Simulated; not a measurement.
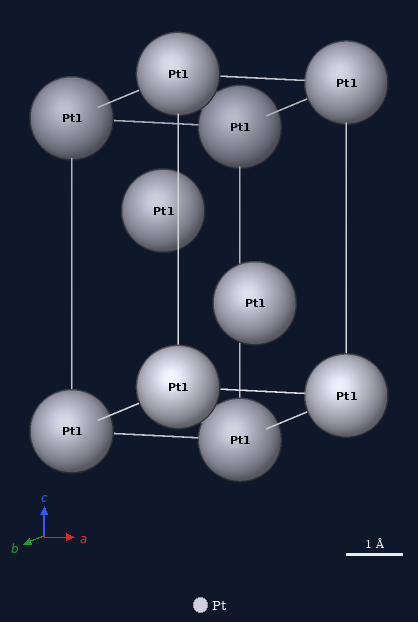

Figure 1. The input geometry of run A (spheres-only view of the cell 3 times as large as that of the calculation, set on its symmetry axes, seen at an oblique angle; atoms are numbered from 1 in the order of the input).

## Pt: a failed or faulty run and its cure

System: Pt (R-3m, 1 atom in the cell).
Method of run A: DFT, LDA, plane waves, PAW, PAW set soft_1.

The structure derives from an entry of the Crystallography Open Database. Text and figures count atoms from 1; the logs count them from 0 in places.

### The input, run A
```yaml
crystal:
  lattice:
    - [-0.2920150933, 1.8591627604, 1.8591627604]
    - [1.8591627604, -0.2920150933, 1.8591627604]
    - [1.8591627604, 1.8591627604, -0.2920150933]
  atoms:
    - { symbol: Pt, position: [0.0, 0.0, 0.0] }
basis:
  ecutwfc: 420
kpoints:
  mp_grid: { grid: [20, 20, 20] }
hamiltonian:
  xc: lda
  pseudopotentials: { kind: paw, paw: { folder: soft_1 } }
scf:
  occupations: { method: gaussian, width: 0.15 }
  max_iter: 80
output:
  forces: true
  eigenvalues: true
  stress: true
magnetization:
  spin_polarized: "yes please"
```

Launched with:
```bash
dft run input.yaml --threads 1 --pin off --max-ram 2048MiB --backend cpu --events-out ev --progress --plain --runs-dir out
```

Hardware: 1 thread of Intel Xeon (Granite Rapids), 32 GiB of memory available, shared host.

### Output (run A)
```
Error: YAML parse error: error: line 23 column 19: invalid boolean (strict mode expects true/false)
  --> <input>:23:19
   |
21 |   stress: true
22 | magnetization:
23 |   spin_polarized: "yes please"
   |                   ^ invalid boolean (strict mode expects true/false)
```

Question: What should be changed in this input?

Answer: This input holds a deliberate fault: a value of the wrong type (`magnetization.spin_polarized`). The program refused the input: “YAML parse error: error: line 23 column 19: invalid boolean (strict mode expects true/false) --> <input>:23:19 | 21 | stress: true 22 | magnetization: 23 | spin_polarized: "yes please" | ^ invalid boolean (strict mode expects true/false)”

A run of the same system that converges differs from this input as follows (lines with − go, lines with + come):
```diff
-  max_iter: 80
-magnetization:
-  spin_polarized: "yes please"
```

### Output, shortened to warnings, some set-up lines, iterations and results (run B)
```
Warning: [file] the record states the generating functional pbe (its physics header spells it `PBE`), which answers neither for hamiltonian.xc's functional nor for the lda family's — results may be inconsistent (PPs are generated against a specific XC)
Basis set: ecut = 420 eV, 319 PW (Γ)
Symmetry: 12 space group operations
k-points: 781 of 8000
Initial density: superposition of atomic densities (chi_scale 0.1, normalization cell)
[...]
SCF iter   1: F=—  HF=-12246.438539 eV  |F-HF|=—  |Δ(HF+E_count)|=         —  Δρ=9.20e-2  dr2=1.19e0  ethr=3.10e-3  ⟨swp⟩=4.9  Hψ=50587  notcnv=0
SCF iter   2: F=—  HF=-12246.097085 eV  |F-HF|=—  |Δ(HF+E_count)|=   3.41e-1  Δρ=4.10e-2  dr2=2.15e-1  ethr=3.10e-3  ⟨swp⟩=2.3  Hψ=20372  notcnv=0  defer=69
SCF iter   3: F=—  HF=-12246.028183 eV  |F-HF|=—  |Δ(HF+E_count)|=   6.89e-2  Δρ=4.67e-3  dr2=1.25e-3  ethr=1.19e-3  ⟨swp⟩=2.0  Hψ=16615  notcnv=0  defer=69
SCF iter   4: F=—  HF=-12246.028885 eV  |F-HF|=—  |Δ(HF+E_count)|=   7.03e-4  Δρ=2.88e-4  dr2=5.89e-6  ethr=6.93e-6  ⟨swp⟩=2.4  Hψ=16514  notcnv=0  defer=69
SCF iter   5: F=—  HF=-12246.028891 eV  |F-HF|=—  |Δ(HF+E_count)|=   5.56e-6  Δρ=7.21e-5  dr2=5.93e-7  ethr=3.27e-8  ⟨swp⟩=2.4  Hψ=17267  notcnv=0  defer=69
SCF iter   6: F=-12246.028891 eV  HF=-12246.028891 eV  |F-HF|=3.41e-9  |Δ(HF+E_count)|=   8.43e-8  Δρ=8.12e-6  dr2=4.77e-9  ethr=5.56e-10  ⟨swp⟩=5.3  Hψ=46494  notcnv=0
SCF 1 converged in 6 iterations: F = -12246.028891 eV  dr2 = 4.77e-9
SCF converged after 6 iterations
Free energy (F): -12246.028891 eV
Harris-Foulkes:  -12246.028891 eV  (|F-HF|=3.41e-9)
Internal energy: -12246.015987 eV  (E = F + TS)
E sigma→0 (E₀):  -12246.022439 eV
Entropy (-TS):   -0.012904 eV (-12.904 meV/atom)
Fermi energy:    21.330199 eV
--- Per-component energies (eV) ---
  E_band       = -159.346666
  E_kinetic    = 597.290449
  E_local      = -1525.299698  (includes V_loc(G=0)·N_el)
  E_nonlocal   = 211.231802
  E_hartree    = 576.241413
  E_xc         = -230.875028
  E_vxc        = -270.907928  (∫ρ·V_xc dr)
  E_paw        = -9207.003761  (= ΣΔE_a)
  E_vpaw       = -324.142936  (= ΣTr[D̂ρ^β])
  E_aug_tail   = 0.001062  (compensation charges beyond the density's cutoff)
  E_ewald      = -2668.066133
  E_core_change = 0.463908  (= ΣΔE_core)
  E_smearing   = -0.012904  (= −TS)
  E_closure    = -0.000000  (closes the sum)
  Σ components = -12246.028891   (vs F -12246.028891, Δ=0.00e0)
--- Forces (eV/Å), atoms counted from 1 ---
  atom   1  Pt     0.00000000    -0.00000000    -0.00000000
  max |Σ_I F_I| component: 9.86e-32 eV/Å
--- Stress (GPa, compression-positive) ---
       -6.713515       8.124562       8.124562
        8.124562      -6.713515       8.124562
        8.124562       8.124562      -6.713515
  P = ⅓ Tr σ = -6.7135 GPa (-67.135 kbar)
```

### The two runs side by side

```csv
quantity,run A,run B
outcome,refused,converged
free energy per atom (eV),–,−12246.0289
gap on the mesh (eV),–,0.00
pressure (GPa),–,−6.71
volume per atom (Å³),–,15.86
largest force (eV/Å),–,0.000
SCF iterations,–,6
irreducible k-points,–,781
plane waves at Γ,–,319
```

Notes on run B: The program warns: the PAW datasets were made with another functional. Spin–orbit coupling is left out, which matters for Pt. The cell is under a tension of 6.7 GPa at this level, so it is not at its volume of zero pressure.
